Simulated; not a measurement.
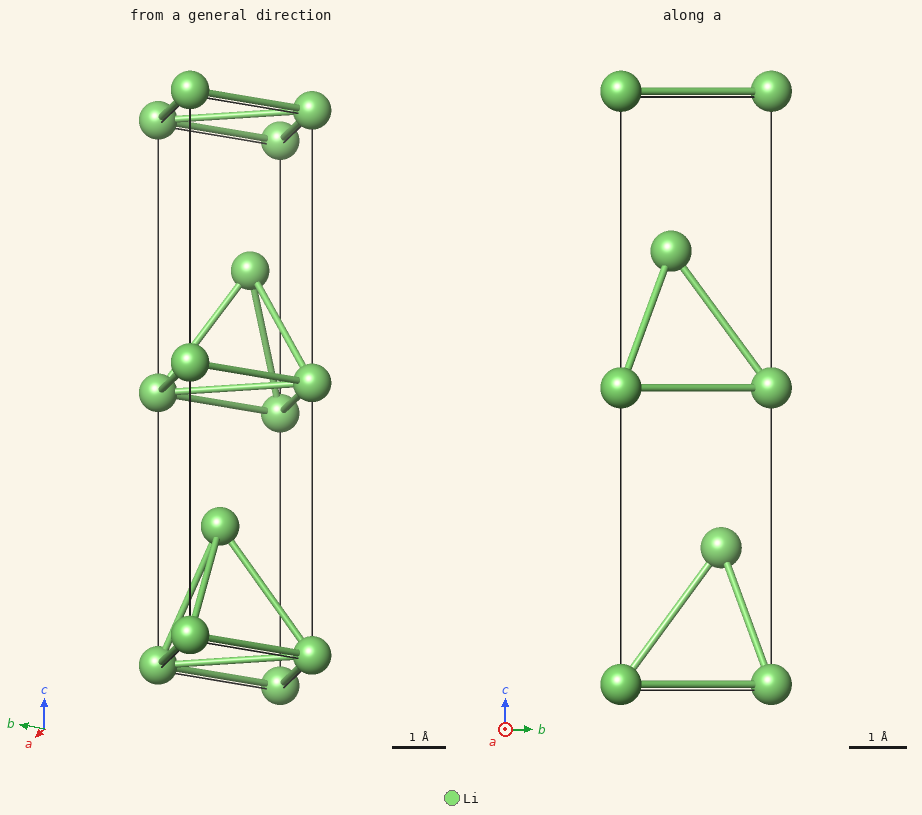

An orthographic ball-and-stick view of the structure, from a general direction and along the a axis. Atoms at the boundary of the conventional unit cell (the box) are drawn once for each face, edge or corner they touch.

What is the number of atoms per cell?

4 (lithium), counting shared atoms by their share.

What lattice type does the structure have?

Primitive hexagonal.

Identify the space group.

P6_3mc (No. 186), with Li on 2a and Li on 2b.

The model was built from a structure listed in the Materials Project. The cell was then strained or its atoms displaced on purpose. It was run through an electronic-structure code as a DFT input.

Time and hardware: the PBE single point behind this (4 atoms in its input) took 5.2 s of wall time on one thread (processor not recorded). The program was a development build.
